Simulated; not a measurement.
This input was run:

```yaml
crystal:
  lattice:
    - [4.81353299, 0.0, 0.0]
    - [0.0, 4.81353299, 0.0]
    - [0.0, 0.0, 3.20541541]
  atoms:
    - { symbol: Hf, position: [0.5, 0.5, 0.5] }
    - { symbol: Hf, position: [0.0, 0.0, 0.0] }
    - { symbol: O, position: [0.80504488, 0.19495512, 0.5] }
    - { symbol: O, position: [0.69495512, 0.69495512, 0.0] }
    - { symbol: O, position: [0.30504488, 0.30504488, 0.0] }
    - { symbol: O, position: [0.19495512, 0.80504488, 0.5] }
hamiltonian:
  xc: pbesol
  pseudopotentials: { kind: paw_fr }
magnetization:
  noncollinear: true
  spin_orbit: true
kpoints:
  mp_grid: { grid: [5, 5, 6] }
  band_path:
    path:
      - [[0.0, 0.0, 0.0], [0.0, 0.5, 0.0], [0.5, 0.5, 0.0], [0.0, 0.0, 0.0], [0.0, 0.0, 0.5], [0.0, 0.5, 0.5], [0.5, 0.5, 0.5], [0.0, 0.0, 0.5]]
      - [[0.0, 0.5, 0.0], [0.0, 0.5, 0.5]]
      - [[0.5, 0.5, 0.0], [0.5, 0.5, 0.5]]
    npoints: 14
scf:
  occupations: { method: fermi_dirac, width: 0.05 }
  n_extra_bands: 15
output:
  forces: true
  stress: true
  eigenvalues: true
  fatbands: true
```

System: rutile-type HfO$_{2}$, space group P4_2/mnm (No. 136), 6 atoms in the cell.

Method: PBEsol, built-in PAW, spin-orbit coupling, no magnetisation, 5×5×6 k mesh, 420 eV cutoff, Fermi-Dirac smearing of 0.05 eV.

What will the band structure look like? The path is Γ–X–M–Γ–Z–R–A–Z|X–R|M–A.

The material is gapped. The gap along this path is 3.92 eV and direct: both edges lie at Γ. The top valence band spans 1.3 eV and the lowest conduction band 1.7 eV. The direct gaps are 5.26 eV at X, 3.92 eV at Γ and 5.57 eV at A.

The PAW data sets were made with another functional. LDA, GGA and most meta-GGA functionals understate gaps. The usual form of HfO2 is monoclinic.

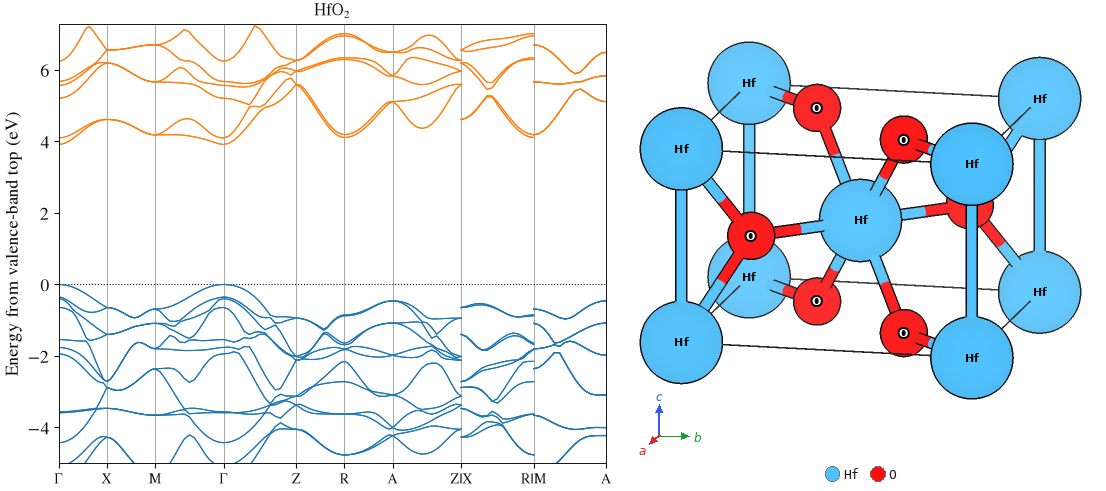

Band structure, beside the structure. Energies are counted from the top of the valence band.

Run time: the PBEsol band structure with spin-orbit coupling behind this (6 atoms in its input) needed 2.5 min on 2 threads of Arm Neoverse V2, with a peak memory of 1.1 GiB. Launch command: `dft run input.yaml --threads 2 --pin off --max-ram 5632MiB --backend cpu --events-out ev --progress --plain --runs-dir out`. The host was shared with other jobs. The program was a development build.
